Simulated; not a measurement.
**Run report: TiSi, single-point calculation (part 1 of 2)**

The run: single-point calculation of TiSi (slab, 24 atoms in the cell). Method and program: DFT PBE, scalar-relativistic, plane waves, PAW, no spin polarisation.

The structure derives from an entry of the Crystallography Open Database. It belongs to a series of runs on one base structure; here: (0 0 1) slab cut from the bulk. Figures and captions count atoms from 1; the log counts them from 0 in places.

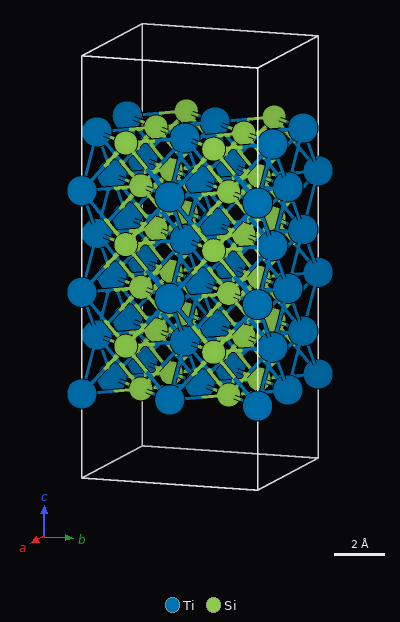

*The structure (ball-and-stick view of the 2 × 1 repeat of the cell, with the vacuum cut short, seen slightly off an axis). An atom can appear more than once, as a periodic image.*

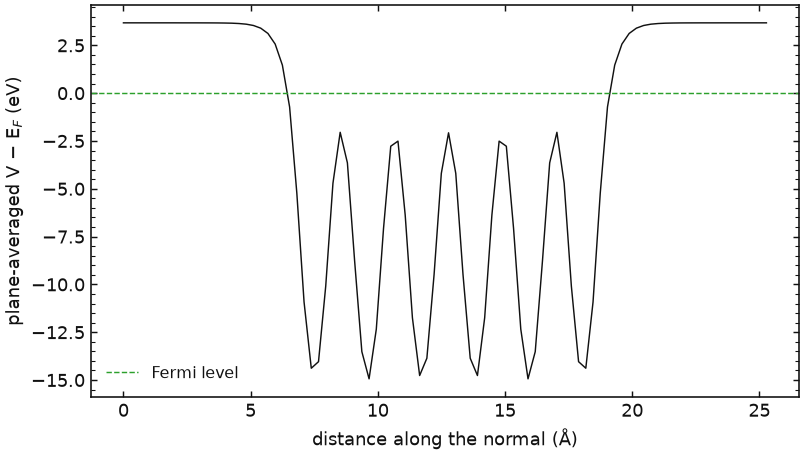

*Plane average of the electrostatic potential energy of an electron across the cell, from the Fermi level.*

The vacuum level lies 3.68 eV above the Fermi level.

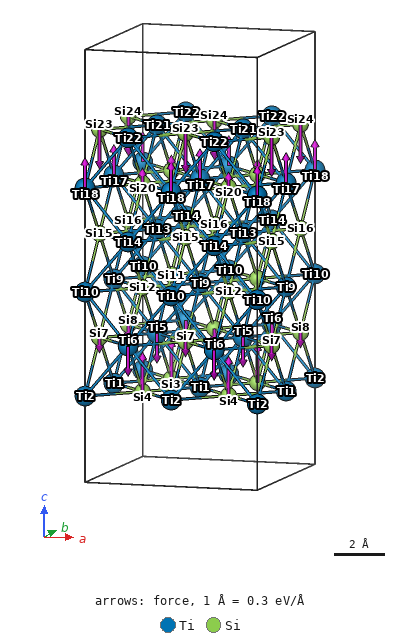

*Forces on the atoms as pink arrows (ball-and-stick view of the 2 × 1 repeat of the cell, with the vacuum cut short, seen slightly off an axis; atoms are numbered from 1 in the order of the input); the smallest are left out.*

The largest act on Si3, Si4, Si23, Si24 (0.49 eV/Å); Ti5, Ti6, Ti17, Ti18 (0.38 eV/Å); Si7, Si8, Si19, Si20 (0.20 eV/Å). The geometry is not a stationary point of this energy.

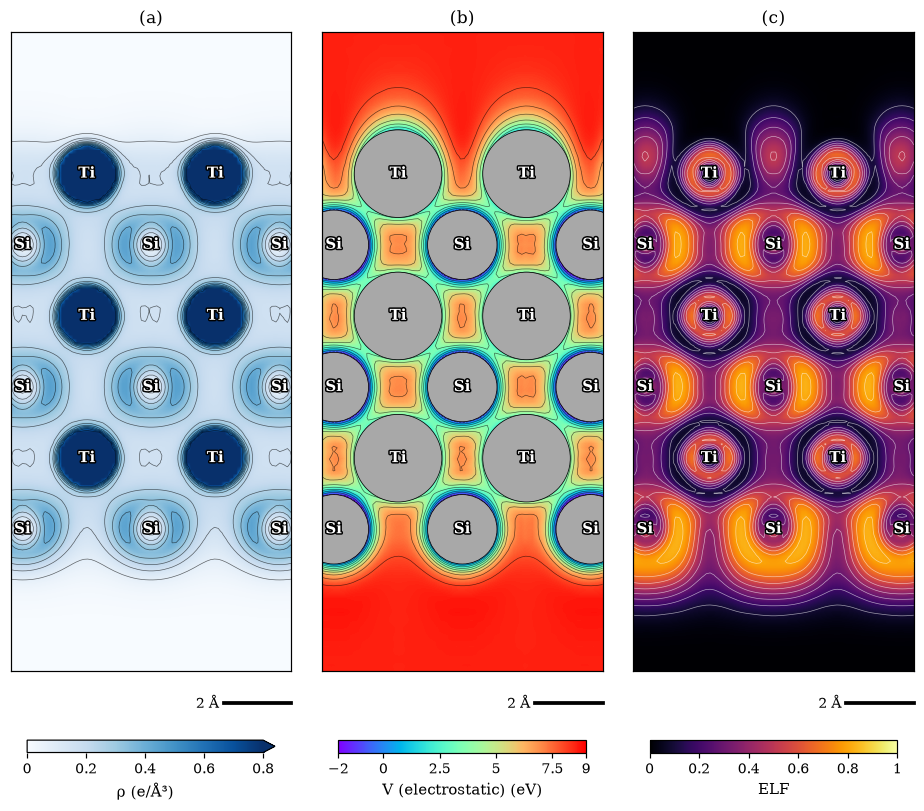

*(a) valence pseudo-density; (b) electrostatic potential energy of an electron; (c) electron localisation function on the (100) plane of the calculation cell, a cut from vacuum to vacuum. Grey discs, where drawn, cover atomic cores.*

The section cuts through Si and Ti sites. Ti–Si (2.85 Å): ρ at the midpoint is about 0.23 e/Å³; the ELF is about 0.35 at the midpoint. The density dies away to nearly zero in the vacuum. The strong features right at Ti lie inside the PAW spheres (semicore, d or f shells) and say nothing about bonding. The plotted fields are those of the smooth pseudo-waves, so they aren't physical inside the PAW spheres.

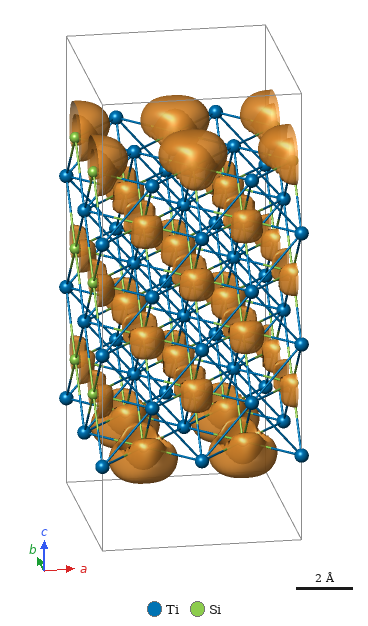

*Isosurface of the electron localisation function at 0.75 (orange), seen at an oblique angle. Only the valence region is drawn (cores and ρ < 0.01 e/Å³ removed). Sticks mark near contacts.*

Values along some short contacts: Ti–Si (2.63 Å): the ELF is about 0.45 at the midpoint. Ti–Ti (2.78 Å): the ELF is about 0.35 at the midpoint; no localised pair between them.

The input and output of the run follow.

### The input
```yaml
crystal:
  lattice:
    - [3.629669484, 0.0, 0.0]
    - [0.0, 7.6277288743, 0.0]
    - [0.0, 0.0, 25.5593006602]
  atoms:
    - { symbol: Ti, position: [0.0, 0.5, 0.2934352586] }
    - { symbol: Ti, position: [0.0, 0.0, 0.2934352772] }
    - { symbol: Si, position: [0.5, 0.7499986355, 0.2934353806] }
    - { symbol: Si, position: [0.5, 0.2500013645, 0.2934353806] }
    - { symbol: Ti, position: [0.5, 0.5, 0.3760614387] }
    - { symbol: Ti, position: [0.5, 0.0, 0.3760611173] }
    - { symbol: Si, position: [0.0, 0.2500014852, 0.3760612124] }
    - { symbol: Si, position: [0.0, 0.7499985148, 0.3760612124] }
    - { symbol: Ti, position: [0.0, 0.5, 0.45868691] }
    - { symbol: Ti, position: [0.0, 0.0, 0.4586869286] }
    - { symbol: Si, position: [0.5, 0.7499986355, 0.458687032] }
    - { symbol: Si, position: [0.5, 0.2500013645, 0.458687032] }
    - { symbol: Ti, position: [0.5, 0.5, 0.54131309] }
    - { symbol: Ti, position: [0.5, 0.0, 0.5413127687] }
    - { symbol: Si, position: [0.0, 0.2500014852, 0.5413128638] }
    - { symbol: Si, position: [0.0, 0.7499985148, 0.5413128638] }
    - { symbol: Ti, position: [0.0, 0.5, 0.6239385613] }
    - { symbol: Ti, position: [0.0, 0.0, 0.6239385799] }
    - { symbol: Si, position: [0.5, 0.7499986355, 0.6239386833] }
    - { symbol: Si, position: [0.5, 0.2500013645, 0.6239386833] }
    - { symbol: Ti, position: [0.5, 0.5, 0.7065647414] }
    - { symbol: Ti, position: [0.5, 0.0, 0.70656442] }
    - { symbol: Si, position: [0.0, 0.2500014852, 0.7065645151] }
    - { symbol: Si, position: [0.0, 0.7499985148, 0.7065645151] }
basis:
  ecutwfc: 420
kpoints:
  mp_grid: { grid: [10, 5, 1] }
hamiltonian:
  xc: pbe
scf:
  occupations: { method: gaussian, width: 0.1 }
output:
  forces: true
  stress: true
  eigenvalues: true
  write_density: true
  write_potential: true
  elf: true
  volumetric_format: npy
efield:
  axis: 3
  dipole_correction: true
  ramp_width: 0.04
```

Command:
```bash
dft run input.yaml --threads 2 --pin off --max-ram 5120MiB --backend cpu --events-out ev --progress --plain --runs-dir out
```

### Output
```
Warning: the atoms were moved onto the symmetric positions of the space group found under crystal.symmetry.tolerance 1.0e-5 (fractional; no operation is sought that the atoms, as they stand in a round, miss by more than twice it, and no atom is moved by as much as it), and the run uses the moved positions. Before a round's move an operation carried an atom to 2.27e-5 Å from where it should land, the largest such distance. Atom 6 (counting from 0) moved farthest, by 1.13e-5 Å; the longest move in fractions of the cell, of whichever atom, is 0.14 of the tolerance, in 1 round. To run the atoms as typed, lower crystal.symmetry.tolerance until the operations that they miss are no longer found, or set crystal.symmetry.detect: false (a key that needs symmetry detection or time reversal refuses this as the deck is read). The positions used, in the order of the run's atom list: position: [0.0, 0.5, 0.2934352679]; position: [0.0, 0.0, 0.2934352679]; position: [0.5, 0.75, 0.2934353806]; position: [0.5, 0.24999999999999997, 0.2934353806]; position: [0.5, 0.5, 0.376061278]; position: [0.5, 0.0, 0.376061278]; position: [0.0, 0.25, 0.3760612124]; position: [0.0, 0.75, 0.3760612124]; position: [0.0, 0.5, 0.4586869193]; position: [0.0, 0.0, 0.4586869193]; position: [0.5, 0.75, 0.458687032]; position: [0.5, 0.24999999999999997, 0.458687032]; position: [0.5, 0.5, 0.5413129293500001]; position: [0.5, 0.0, 0.5413129293500001]; position: [0.0, 0.25, 0.5413128638]; position: [0.0, 0.75, 0.5413128638]; position: [0.0, 0.5, 0.6239385706]; position: [0.0, 0.0, 0.6239385706]; position: [0.5, 0.75, 0.6239386833]; position: [0.5, 0.24999999999999997, 0.6239386833]; position: [0.5, 0.5, 0.7065645807000001]; position: [0.5, 0.0, 0.7065645807000001]; position: [0.0, 0.25, 0.7065645151]; position: [0.0, 0.75, 0.7065645151];
Engine: dft, aarch64-unknown-linux-gnu
Pseudopotentials: kind: paw
Pseudopotential: Ti, paw, valence charge 12, recommended cutoff 420 eV (normal), Ti.paw
Pseudopotential: Si, paw, valence charge 4, recommended cutoff 420 eV (normal), Si.paw
Functional definition: PBE
  parameter kappa = 0.804
  parameter beta = 0.06672455060314922
  exchange = pbe_x(kappa = kappa, mu = beta*pi^2/3)
  correlation = pbe_c(beta = beta)
Crystal: 24 atoms, lattice volume = 707.638 Å³
Basis set: ecut = 420 eV, 13765 PW (Γ), exchange–correlation on 50×108×360 points (8 copies of the dense FFT grid, shifted against one another)
Bands: 120, of which v1, the nominal top of the filled ones, is band 96 counted from 1 (95 counted from 0)
Symmetry: 8 space group operations
k-points: 18 of 50
Non-local potential: Ti, projectors of the file, l = 0: 3, l = 1: 2, l = 2: 3, l = 3: 1
Non-local potential: Si, projectors of the file, l = 0: 2, l = 1: 2, l = 2: 2
PAW form: soft (Blöchl's): semilocal exchange-correlation on the pseudo side does not see the compensation charge
PAW one-centre angular grid: Ti, 590 points (default); XC on 64 Gauss nodes
PAW one-centre angular grid: Si, 110 points (default); XC on 64 Gauss nodes
Initial density: superposition of atomic densities (neutral atoms: chi_scale 0, normalization atom), corrected by the library's trained network
Initial wavefunctions: pseudopotential atomic-orbital guess
Functional: x = pbe(κ = 0.804, μ = 0.2195149727645171), c = pbe(β = 0.06672455060314922)
```

Run time: the PBE single point behind this (24 atoms in its input) needed 4.7 min of wall time on 2 threads of Arm Neoverse N1, with a peak memory of 1.9 GiB. The host was shared, so the time is rough. The program was a development build.
